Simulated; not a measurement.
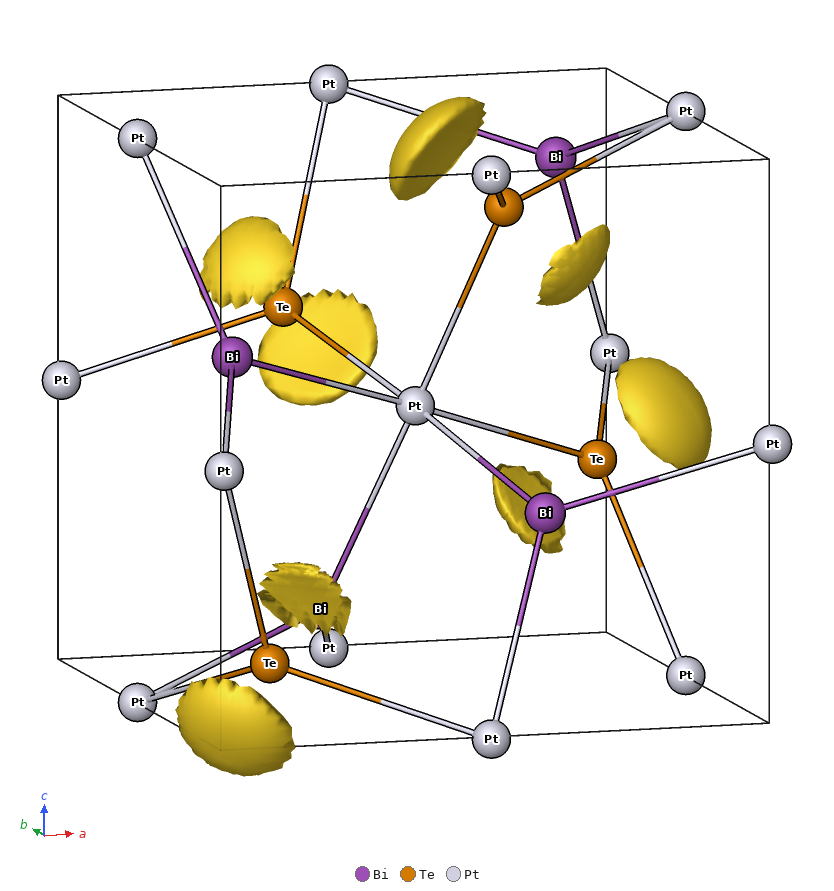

BiTePt. Isosurface of the electron localisation function at 0.6 (yellow), seen slightly off an axis. Only the valence region is drawn (cores and ρ < 0.01 e/Å³ removed). Sticks mark near contacts.

Space group P2₁3; a structure from a database of computed crystals, not necessarily the ambient phase; started from the database_198 prototype, which need not be the ambient phase.

Level of theory: DFT PBE, scalar-relativistic, plane waves, PAW.

Core electrons are frozen (PAW), and the valence fields are smoothed inside the atomic spheres.

Q: What do the ELF domains correspond to?

A: At this value the surface marks out four regions between bonded Bi–Te atoms and four lobes on Te, pointing away from the bonds (lone pairs), counted in one cell of 12 atoms. Any copies at cell faces, edges or corners count once. Along the contacts the grid gives the following. Te–Pt (2.77 Å): the ELF is about 0.45 at the midpoint and 0.25 at its lowest between the atoms: no shared electron pair shows on this line. Bi–Pt (2.82 Å): the ELF is about 0.40 at the midpoint.

Q: Does the calculation make it a metal, or give it a gap?

A: It has no gap at the Fermi level in this calculation; for some compounds with open d or f shells that is a failure of the functional, or of the magnetic order tried, and not a property.

Time and hardware: the PBE cell relaxation behind this (12 atoms in its input) took 13 min (wall time) on one thread of Arm Neoverse V1, with a peak memory of 0.96 GiB. The command was `dft run input.yaml --threads 1 --pin off --max-ram 2560MiB --backend cpu --events-out ev --progress --plain --runs-dir out`. The host was shared, so the time is rough. The program was a development build.
